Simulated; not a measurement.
System: Pd.

The calculation's input:

```
crystal:
  lattice:
    - [0.0097325, 1.9465, 1.9465]
    - [1.9465, 0.0097325, 1.9465]
    - [1.9562325, 1.9562325, 0.0]
  atoms:
    - { symbol: Pd, position: [0.0, 0.0, 0.0] }
hamiltonian:
  xc: pbesol
  pseudopotentials: { kind: paw }
kpoints:
  mp_grid: { grid: [10, 10, 10] }
  band_path:
    path:
      - [[0.0, 0.0, 0.0], [0.373753125, -0.373753125, 0.0], [0.25000625, -0.4975, -0.24749375], [0.0, -0.5, -0.5], [0.25, -0.25, -0.5], [0.5, 0.0, 0.0], [0.626246875, 0.373753125, 0.0], [0.5, 0.5, 0.0], [0.0, 0.0, 0.0], [-0.376253125, -0.376253125, -0.75250625], [0.0, 0.0, -0.5], [0.25, -0.25, -0.5]]
      - [[-0.25000625, -0.5025, -0.75250625], [-0.376253125, -0.376253125, -0.75250625]]
      - [[0.376253125, 0.376253125, -0.24749375], [0.5, 0.5, 0.0]]
    npoints: 14
scf:
  occupations: { method: fermi_dirac, width: 0.05 }
  n_extra_bands: 6
output:
  forces: true
  stress: true
  eigenvalues: true
  fatbands: true
  write_density: true
  write_potential: true
  elf: true
  volumetric_format: npy
```

Launched as:

```sh
dft run input.yaml --threads 2 --pin off --max-ram 5632MiB --backend cpu --events-out ev --progress --plain --runs-dir out
```

Below, planes, directions and counts refer to the conventional cell (a = 2.74 Å, b = 2.77 Å, c = 3.89 Å, α = 90.00°, β = 90.00°, γ = 90.00°).

Space group Immm; computed pressure about −3 GPa in this cell.

Method: Kohn-Sham DFT of a periodic cell, PBEsol, built-in PAW.

> What can the converged valence pseudo-density and electron localisation function tell about the bonding?

Pd–Pd (2.77 Å): ρ is about 0.29 e/Å³ halfway; the ELF is about 0.20 at the midpoint; no localised pair shows between them.

> Does the calculation give a band gap?

It has no gap at the Fermi level in this calculation.

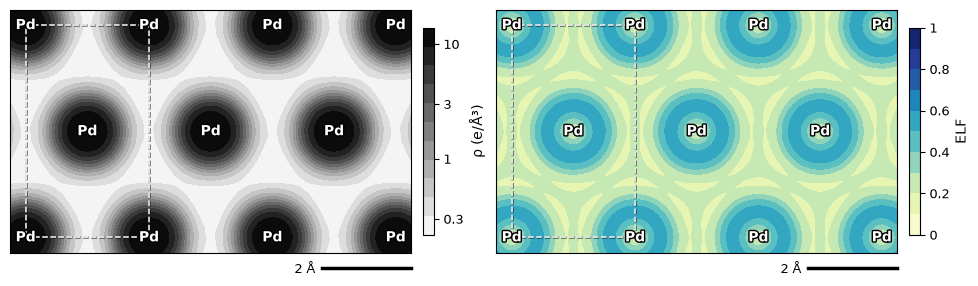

Computed valence pseudo-density and electron localisation function on the (101̄) plane of the conventional cell, in this order. 

In a PAW calculation such maps are meaningful between the atoms, not at the nuclei.

Time and hardware: the PBEsol band structure behind this needed 2.6 s (wall time) on 2 threads of Arm Neoverse V1, with a peak memory of 0.29 GiB. The host was shared, so the time is rough. The program was a development build.
